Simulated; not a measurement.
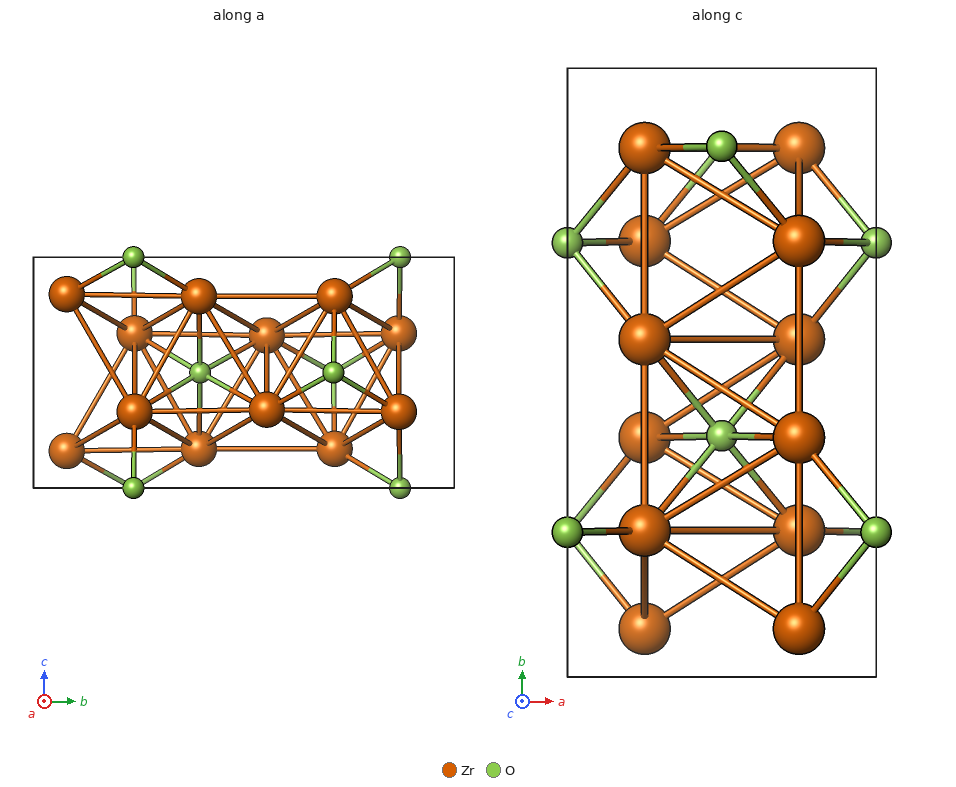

View along the a axis and along the c axis, drawn as a ball-and-stick model. One conventional unit cell is outlined, and atoms on its boundary appear in each equivalent place.

Zr3O, space group P2 (No. 3), a = 5.16 Å, b = 10.17 Å, c = 5.58 Å, α = 90.00°, β = 90.00°, γ = 90.00°.

Method used: DFT PBEsol, scalar-relativistic, plane waves, PAW. It ran with 420 eV cutoff, k-points about 0.16 Å⁻¹ apart, Gaussian smearing of 0.15 eV, no spin polarisation.

### Is the electronic structure metallic or gapped?

A metal: bands cross the Fermi level.

### Under what pressure is the structure?

The computed pressure is -4.3 GPa (stretched: it would shrink). The stress isn't hydrostatic: its largest component is 6.5 GPa in size.

Origin of the cell: a structure as deposited in the Crystallography Open Database. The cell was then strained or its atoms displaced on purpose. It was run through an electronic-structure code as a DFT input.

At this level of theory the run's own cell isn't at rest (stretched, at -4 GPa and force components up to 1.3 eV/Å), so its distances can differ from those at equilibrium, the more so the softer the solid.

Time and hardware: the PBEsol single point behind this (16 atoms in its input) took 2.2 min of wall time on 2 threads of Intel Xeon Platinum 8259CL (Skylake/Cascade Lake), with a peak memory of 1.9 GiB. The host was shared with other jobs. The program was a development build.
